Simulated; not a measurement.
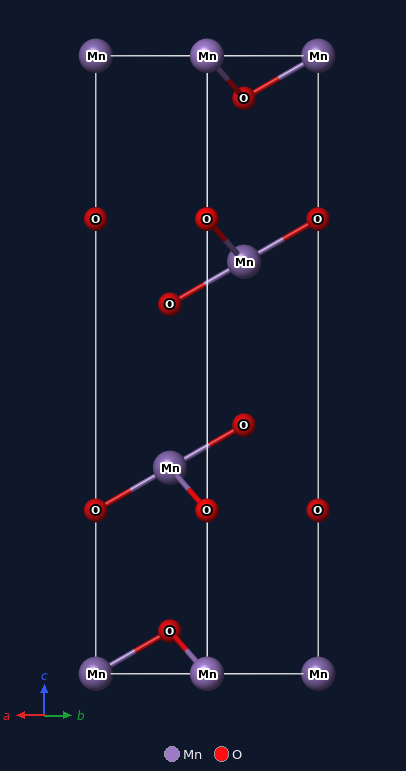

View along [110], drawn as a ball-and-stick model. Atoms at the boundary of the conventional unit cell (the box) are drawn once for each face, edge or corner they touch.

Cell dimensions are a = 2.857 Å, b = 2.857 Å, c = 13.752 Å, α = 90.00°, β = 90.00°, γ = 120.00°.

Pairs joined by sticks: Mn–O up to 2.40 Å (cut-off distances).

The composition is MnO2.

**Give the crystal system and centring.**

Rhombohedral (trigonal R) lattice; the crystal system is trigonal.

**What is O bonded to?**

Three Mn in a trigonal pyramidal arrangement at about 1.9 Å.

**Does the bonding give isolated units, chains, sheets or a framework?**

The contacts within bonding distance build MnO2 layers parallel to (001).

The cell started as a structure listed in the Materials Project. Earlier steps of the study, as a rule a relaxation of our own, may have changed the cell and positions, so they can lie some per cent off the listed ones. It was set up as input for a calculation with the program.

Run time: the PBE single point behind this (3 atoms in its input) lasted 0.2 s of wall time on one thread of Intel Xeon Platinum 8259CL (Skylake/Cascade Lake), with a peak memory of 0.092 GiB. The host was shared with other jobs. The program was a development build.
